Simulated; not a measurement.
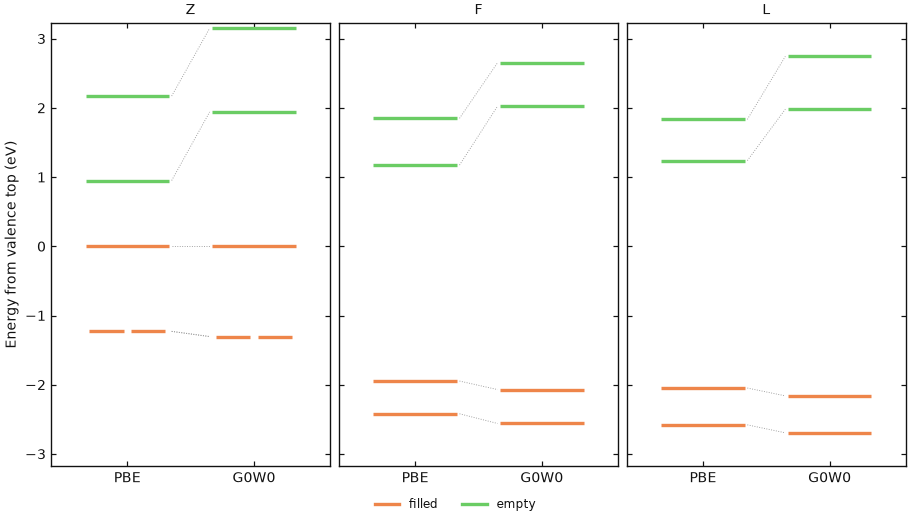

Levels at Z, F and L in PBE and in G0W0, each set counted from its own valence top. Degenerate partners of corrected states are drawn at the same energy. In reduced coordinates of the cell that was run, Z is (0.5, 0.5, 0.5), F is (0.5, 0.5, 0) and L is (0.5, 0, 0).

System: GaSe, space group R3m (No. 160), 4 atoms in the primitive cell, relaxed with r2SCAN+rVV10; a = 3.756 Å, c = 24.090 Å (hexagonal axes). Starting point: PBE, built-in PAW set, no spin polarisation, no spin-orbit coupling, 4×4×4 k mesh, 420 eV cutoff, fixed occupations. Many-body step: G0W0 with empty bands 292, screening cutoff 120 eV and frequency treatment contour deformation.

Q: By how much does the gap open?

A: Over the k points that were corrected, the smallest gap goes from 0.95 eV in PBE (direct at Z) to 1.94 eV in G0W0 (direct at Z), a change of +0.99 eV (+104 %).

Q: Is the correction a rigid shift of the empty levels?

A: Counted from the valence top, the lowest empty level moves by +0.99 eV at Z, +0.85 eV at F and +0.74 eV at L; over the 8 points that were corrected the shifts run from +0.70 to +0.99 eV: a spread of 0.29 eV on a mean of 0.84 eV, so one scissor shift describes this level only roughly. The top filled level also moves against the valence top, by −0.12 eV at F.

Q: What are the quasiparticle weights at the band edges?

A: The quasiparticle weight (renormalisation factor) lies between 0.76 and 0.80 for the top filled and first empty levels.

| k point | PBE direct gap (eV) | G0W0 direct gap (eV) |
| --- | --- | --- |
| Z | 0.95 | 1.94 |
| F | 3.12 | 4.09 |
| L | 3.29 | 4.14 |

The k mesh is coarse (spacing up to 0.49 Å⁻¹), so the values aren't converged. The filled d shell of Ga makes such GW gaps lie low. The GW screening of so narrow a gap isn't settled on this k mesh. Spin-orbit coupling is left out, which matters for Se. The cell comes from a database of computed structures, and whether it is the stable form of this composition wasn't checked. Bands, cutoffs and mesh are finite, so these values aren't at the basis limit.

Time and hardware: the run behind this (4 atoms in its input) took 4.9 min (wall time) on 4 threads of Arm Neoverse V2, with a peak memory of 1.6 GiB. The command was `dft run input.yaml --threads 4 --pin off --max-ram 7372MiB --backend cpu --events-out ev --progress --plain --runs-dir out`. The host was shared with other jobs. The program was a development build.
